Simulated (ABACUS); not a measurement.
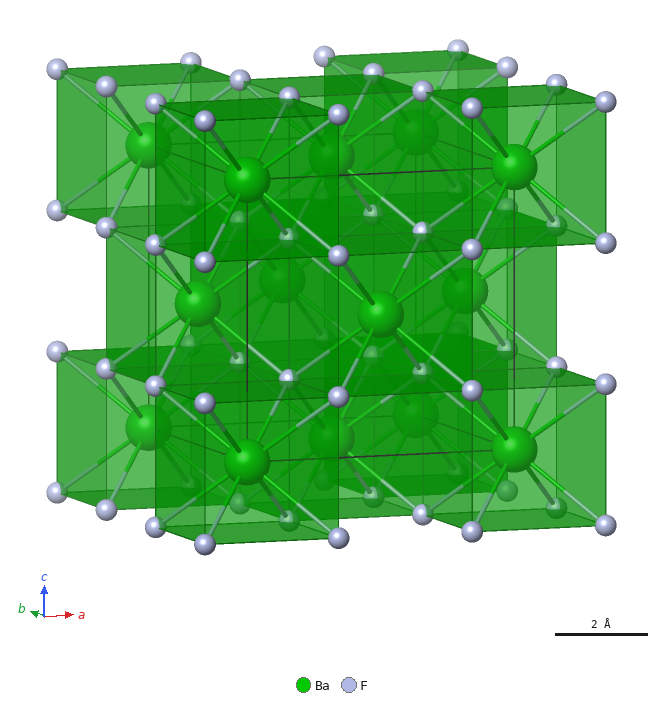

**Figure 1.** The structure (polyhedral view of the cell 4 times as large as that of the calculation, set on its symmetry axes, seen slightly off an axis; polyhedra are completed across the faces of the cell).

# Band-structure run, with input and output: BaF2 (part 1 of 2)

BaF2 (Fm-3m, 3 atoms in the cell), computed with Kohn-Sham DFT of a periodic cell, LDA, PseudoDojo NC SR 0.4.1 LDA standard, no spin polarisation (ABACUS 3.10.1).

The structure derives from an entry of the Crystallography Open Database.

### Input file
```python
"""ABACUS run from a structure file: ASE reads it, the script writes STRU, KPT and INPUT."""
import re
import subprocess
from ase.io import read
from ase.units import Bohr

atoms = read("BaF2.xyz")
atoms = atoms[(-atoms.numbers).argsort(kind="stable")]  # ABACUS lists atoms element by element
pseudo = {'Ba': 'Ba.upf', 'F': 'F.upf'}
orbital = {}
magmoms = None
kmesh = [6, 6, 6]
params = {
    'suffix': 'BaF2',
    'calculation': 'scf',
    'basis_type': 'pw',
    'pseudo_dir': './',
    'symmetry': 1,
    'dft_functional': 'pz',
    'ecutwfc': 84,
    'pseudo_rcut': 10,
    'nspin': 1,
    'nbands': 22,
    'ks_solver': 'dav',
    'smearing_method': 'fd',
    'smearing_sigma': 0.00367493,
    'scf_thr': 1e-08,
    'scf_nmax': 100,
    'mixing_type': 'broyden',
    'mixing_beta': 0.7,
    'cal_force': 1,
    'cal_stress': 1,
    'out_chg': 1,
    'kpar': 4,
}

symbols = atoms.get_chemical_symbols()
elements = list(dict.fromkeys(symbols))
lines = ["ATOMIC_SPECIES"] + [f"{e} {atoms.get_masses()[symbols.index(e)]:.4f} {pseudo[e]}" for e in elements]
if orbital:
    lines += ["", "NUMERICAL_ORBITAL"] + [orbital[e] for e in elements]
lines += ["", "LATTICE_CONSTANT", f"{1 / Bohr:.10f}", "", "LATTICE_VECTORS"]
lines += [" ".join(f"{x:.10f}" for x in v) for v in atoms.cell]
lines += ["", "ATOMIC_POSITIONS", "Direct"]
for e in elements:
    lines += ["", e, "0.0", str(symbols.count(e))]
    for i, p in enumerate(atoms.get_scaled_positions(wrap=False)):
        if symbols[i] == e:
            mag = "" if magmoms is None else " mag " + " ".join(str(x) for x in (magmoms[i] if isinstance(magmoms[i], list) else [magmoms[i]]))
            lines.append(" ".join(f"{x:.10f}" for x in p) + " 1 1 1" + mag)
open("STRU", "w").write("\n".join(lines) + "\n")
open("KPT", "w").write("K_POINTS\n0\nGamma\n%d %d %d 0 0 0\n" % tuple(kmesh))
open("INPUT", "w").write("INPUT_PARAMETERS\n" + "".join(f"{k:<20s}{v}\n" for k, v in params.items()))

done = subprocess.run(['mpirun', '-np', '4', 'abacus'])
if done.returncode:
    raise SystemExit(done.returncode)
log = open("OUT.BaF2/running_scf.log").read()
print("final energy (eV):", re.findall(r"FINAL_ETOT_IS (\S+)", log))
```

### File BaF2.xyz
```
3
Lattice="0.0000000000 3.1000500000 3.1000500000 3.1000500000 0.0000000000 3.1000500000 3.1000500000 3.1000500000 0.0000000000" Properties=species:S:1:pos:R:3 pbc="T T T"
Ba     0.0000000000      0.0000000000      0.0000000000
F      4.6500750000      4.6500750000      4.6500750000
F      1.5500250000      1.5500250000      1.5500250000
```

### File INPUT
```
INPUT_PARAMETERS
suffix              BaF2
calculation         scf
basis_type          pw
pseudo_dir          ./
symmetry            1
dft_functional      pz
ecutwfc             84
pseudo_rcut         10
nspin               1
nbands              22
ks_solver           dav
smearing_method     fd
smearing_sigma      0.00367493
scf_thr             1e-08
scf_nmax            100
mixing_type         broyden
mixing_beta         0.7
cal_force           1
cal_stress          1
out_chg             1
kpar                4
```

### File STRU
```
ATOMIC_SPECIES
Ba 137.3270 Ba.upf
F 18.9984 F.upf

LATTICE_CONSTANT
1.8897261258

LATTICE_VECTORS
0.0000000000 3.1000500000 3.1000500000
3.1000500000 0.0000000000 3.1000500000
3.1000500000 3.1000500000 0.0000000000

ATOMIC_POSITIONS
Direct

Ba
0.0
1
0.0000000000 0.0000000000 -0.0000000000 1 1 1

F
0.0
2
0.7500000000 0.7500000000 0.7500000000 1 1 1
0.2500000000 0.2500000000 0.2500000000 1 1 1
```

### File KPT
```
K_POINTS
0
Gamma
6 6 6 0 0 0
```

Hardware: 4 threads of AMD EPYC (Zen 3), 16 GiB of memory available, shared host.

Run as:
```bash
OMP_NUM_THREADS=1 python run_abacus.py > log
```

### The program's output
```
ABACUS v3.10.1

               Atomic-orbital Based Ab-initio Computation at UStc

 ------------------------------------------------------------------------------------

 READING GENERAL INFORMATION
                           global_out_dir = OUT.BaF2/
                           global_in_card = INPUT
                               pseudo_dir = ./
                              orbital_dir =
                                    DSIZE = 4
                                    GSIZE = 1

 READING UNITCELL INFORMATION
                                    ntype = 2
                  lattice constant (Bohr) = 1.88973
              lattice constant (Angstrom) = 1

 READING ATOM TYPE 1
                               atom label = Ba
                      L=0, number of zeta = 1
                      L=1, number of zeta = 1
                      L=2, number of zeta = 1
             number of atom for this type = 1

 READING ATOM TYPE 2
                               atom label = F
                      L=0, number of zeta = 1
                      L=1, number of zeta = 1
                      L=2, number of zeta = 1
             number of atom for this type = 2

                        TOTAL ATOM NUMBER = 3
DIRECT COORDINATES
    atom                   x                   y                   z     mag                  vx                  vy                  vz
taud_Ba1            0.0000000000        0.0000000000        0.0000000000  0.0000        0.0000000000        0.0000000000        0.0000000000
taud_F1            0.7500000000        0.7500000000        0.7500000000  0.0000        0.0000000000        0.0000000000        0.0000000000
taud_F2            0.2500000000        0.2500000000        0.2500000000  0.0000        0.0000000000        0.0000000000        0.0000000000

                          Volume (Bohr^3) = 402.099
                             Volume (A^3) = 59.5848

 Lattice vectors: (Cartesian coordinate: in unit of a_0)
                   +0            +3.10005            +3.10005
             +3.10005                  +0            +3.10005
             +3.10005            +3.10005                  +0
 Reciprocal vectors: (Cartesian coordinate: in unit of 2 pi/a_0)
            -0.161288           +0.161288           +0.161288
            +0.161288           -0.161288           +0.161288
            +0.161288           +0.161288           -0.161288
 The esolver type has been set to : ksdft_pw

                PAO radial cut off (Bohr) = 10

 Read in pseudopotential file is Ba.upf
                     pseudopotential type = NC
          exchange-correlation functional = SLAPWNOGXNOGC
                 nonlocal core correction = 1
                        valence electrons = 10
                                     lmax = 2
                           number of zeta = 3
                     number of projectors = 6
                           L of projector = 0
                           L of projector = 0
                           L of projector = 1
                           L of projector = 1
                           L of projector = 2
                           L of projector = 2
 XC functional updated to : pz
          exchange-correlation functional = PZ
                PAO radial cut off (Bohr) = 10

 Read in pseudopotential file is F.upf
                     pseudopotential type = NC
          exchange-correlation functional = SLA PW NOGXNOGC
                 nonlocal core correction = 1
                        valence electrons = 7
                                     lmax = 2
                           number of zeta = 2
                     number of projectors = 5
                           L of projector = 0
                           L of projector = 0
                           L of projector = 1
                           L of projector = 1
                           L of projector = 2
 XC functional updated to : pz
          exchange-correlation functional = PZ
     initial pseudo atomic orbital number = 13

 SETUP THE ELECTRONS NUMBER
            electron number of element Ba = 10
      total electron number of element Ba = 10
             electron number of element F = 7
       total electron number of element F = 14
            AUTOSET number of electrons:  = 24
                           occupied bands = 12
                                   NBANDS = 22
                                   NLOCAL = 27

%%%%%%%%%%%%%%%%%%%%%%%%%%%%%%%%%%%%%%%%%%%%%%%%%%%%%%%%%%%%%%%%%%%%%%%%%%%%%%%%%%%%%%%%%%%%%%%%%%%%%%%%%%
 Warning: the number of valence electrons in pseudopotential > 2 for Ba: [Xe] 6s2
 Pseudopotentials with additional electrons can yield (more) accurate outcomes, but may be less efficient.
 If you're confident that your chosen pseudopotential is appropriate, you can safely ignore this warning.
%%%%%%%%%%%%%%%%%%%%%%%%%%%%%%%%%%%%%%%%%%%%%%%%%%%%%%%%%%%%%%%%%%%%%%%%%%%%%%%%%%%%%%%%%%%%%%%%%%%%%%%%%%

 SETUP THE PLANE WAVE BASIS
 energy cutoff for charge/potential (unit:Ry) = 336
            fft grid for charge/potential = [ 50, 50, 50 ]
                        fft grid division = [ 1, 1, 1 ]
        big fft grid for charge/potential = [ 50, 50, 50 ]
                                     nbxx = 125000
                                     nrxx = 125000

 SETUP PLANE WAVES FOR CHARGE/POTENTIAL
                    number of plane waves = 41703
                         number of sticks = 1585

 PARALLEL PW FOR CHARGE/POTENTIAL
     PROC   COLUMNS(POT)             PW
        1           1585          41703
 --------------- sum -------------------
        1           1585          41703
                            number of |g| = 392
                                  max |g| = 30.384
                                  min |g| = 0

----------- Double Check Mixing Parameters Begin ------------
mixing_type: broyden
mixing_beta: 0.7
mixing_gg0: 1
mixing_gg0_min: 0.1
mixing_ndim: 8
----------- Double Check Mixing Parameters End ------------

 LATTICE VECTORS: (CARTESIAN COORDINATE: IN UNIT OF A0)
                   +0            +3.10005            +3.10005
             +3.10005                  +0            +3.10005
             +3.10005            +3.10005                  +0
                       right hand lattice = 1
                                   NORM_A = 4.38413
                                   NORM_B = 4.38413
                                   NORM_C = 4.38413
                           ALPHA (DEGREE) = 60
                           BETA  (DEGREE) = 60
                           GAMMA (DEGREE) = 60

 The lattice vectors have been changed (STRU_SIMPLE.cif)

(for optimal symmetric configuration:)
                             BRAVAIS TYPE = 3
                     BRAVAIS LATTICE NAME = 03. Cubic F (face-centered)
                                    ibrav = 3
                                    IBRAV = 3
                                  BRAVAIS = FACE CENTERED CUBIC
                       LATTICE CONSTANT A = 6.2001
Original cell was already a primitive cell.
                        ROTATION MATRICES = 48
              PURE POINT GROUP OPERATIONS = 48
                   SPACE GROUP OPERATIONS = 48
                              POINT GROUP = O_h
               POINT GROUP IN SPACE GROUP = O_h

 SETUP K-POINTS
                                    nspin = 1
                   Input type of k points = Monkhorst-Pack(Gamma)
                                   nkstot = 216
                       right hand lattice = 1
(for reciprocal lattice: )
                             BRAVAIS TYPE = 2
                     BRAVAIS LATTICE NAME = 02. Cubic I (body-centered)
                                    ibrav = 2
                       right hand lattice = 1
(for k-lattice: )
                             BRAVAIS TYPE = 2
                     BRAVAIS LATTICE NAME = 02. Cubic I (body-centered)
                                    ibrav = 2
                       right hand lattice = 1
                        ROTATION MATRICES = 48
                               nkstot_ibz = 16
K-POINTS REDUCTION ACCORDING TO SYMMETRY
     IBZ    DIRECT_X    DIRECT_Y    DIRECT_Z  WEIGHT  ibz2bz
       1  0.00000000  0.00000000  0.00000000  0.0046       0
       2  0.16666667  0.16666667  0.16666667  0.0370       1
       3  0.33333333  0.33333333  0.33333333  0.0370       2
       4  0.50000000  0.50000000  0.50000000  0.0185       3
       5  0.16666667  0.16666667  0.00000000  0.0278       7
       6  0.33333333  0.33333333  0.16666667  0.1111       8
       7  0.50000000  0.50000000  0.33333333  0.1111       9
       8  0.50000000  0.33333333  0.33333333  0.1111      10
       9  0.33333333  0.16666667  0.16666667  0.0556      11
      10  0.33333333  0.33333333  0.00000000  0.0278      14
      11  0.50000000  0.50000000  0.16666667  0.1111      15
      12 -0.33333333  0.33333333  0.33333333  0.0556      16
      13  0.50000000  0.50000000  0.00000000  0.0139      21
      14  0.50000000  0.33333333  0.16666667  0.1111      51
      15  0.50000000  0.33333333 -0.33333333  0.1111      52
      16  0.50000000  0.33333333 -0.16666667  0.0556      58

                               nkstot now = 16
[... K-POINTS DIRECT COORDINATES: 16 rows ...]

           k-point number in this process = 4
       minimum distributed K point number = 4
[... stars of the k points ...]

[... K-POINTS CARTESIAN COORDINATES: 4 rows ...]

[... K-POINTS DIRECT COORDINATES: 4 rows ...]

 SETUP PLANE WAVES FOR WAVE FUNCTIONS
     energy cutoff for wavefunc (unit:Ry) = 84
              fft grid for wave functions = [ 50, 50, 50 ]
                    number of plane waves = 5985
                         number of sticks = 433

 PARALLEL PW FOR WAVE FUNCTIONS
     PROC   COLUMNS(POT)             PW
        1            433           5985
 --------------- sum -------------------
        1            433           5985

 SETUP NONLOCAL PSEUDOPOTENTIALS IN PLANE WAVE BASIS
 Ba non-local projectors:
 projector 1 L=0
 projector 2 L=0
 projector 3 L=1
 projector 4 L=1
 projector 5 L=2
 projector 6 L=2
 F non-local projectors:
 projector 1 L=0
 projector 2 L=0
 projector 3 L=1
 projector 4 L=1
 projector 5 L=2
      TOTAL NUMBER OF NONLOCAL PROJECTORS = 44

 Init Non-Local PseudoPotential table :
 Init Non-Local-Pseudopotential done.

                                     npwx = 5261

 Make real space PAO into reciprocal space.
       max mesh points in Pseudopotential = 1001
     dq(describe PAO in reciprocal space) = 0.01
                                    max q = 1104

 number of pseudo atomic orbitals for Ba is 3
WARNING: norm of atomic wavefunction # 3 of atomic type Ba is 0.996455, renormalized
```
